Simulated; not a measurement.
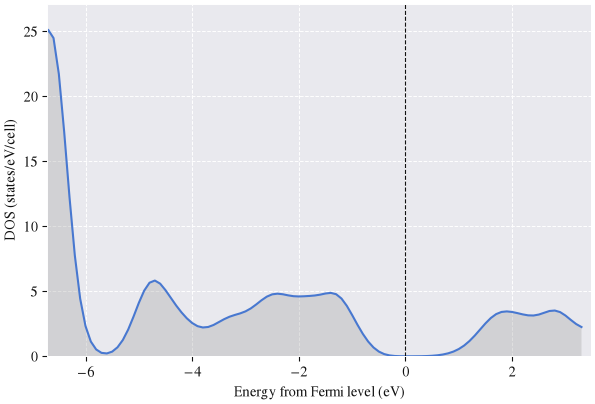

Density of states. Energies are counted from the Fermi level. The DOS curve is built from the levels of the k mesh with Gaussians 0.55 eV wide, which also blur the band edges; ripples of that width can come from the mesh.

System: HgS, space group P3_221 (No. 154), 6 atoms in the cell, relaxed with r2SCAN+rVV10.

```
Hg S
1.0
     4.16018    0.00000    0.00000
    -2.08009    3.60283    0.00000
     0.00000    0.00000    9.53593
Hg S
3 3
Direct
  0.27697 0.00000 0.66667
  0.72303 0.72303 0.00000
  0.00000 0.27697 0.33333
  0.50758 0.00000 0.16667
  0.49242 0.49242 0.50000
  0.00000 0.50758 0.83333
```

PBE, built-in PAW set, no spin polarisation, no spin-orbit coupling, 12×12×4 k mesh, 420 eV cutoff, Fermi-Dirac smearing of 0.02 eV.

Metal or insulator, going by the density of states?

There is a gap; over the k points computed it is 1.38 eV.

Spin-orbit coupling is left out, which matters for Hg. LDA, GGA and most meta-GGA functionals understate gaps. The usual form of HgS is cinnabar.

The PBE band structure behind this (6 atoms in its input) took 25 s on 2 threads of AMD EPYC 7R13 (Zen 3), with a peak memory of 0.7 GiB. Command: `dft run input.yaml --threads 2 --pin off --max-ram 29491MiB --backend cpu --events-out ev --progress --plain --runs-dir out`. The host was shared with other jobs. The program was a development build.
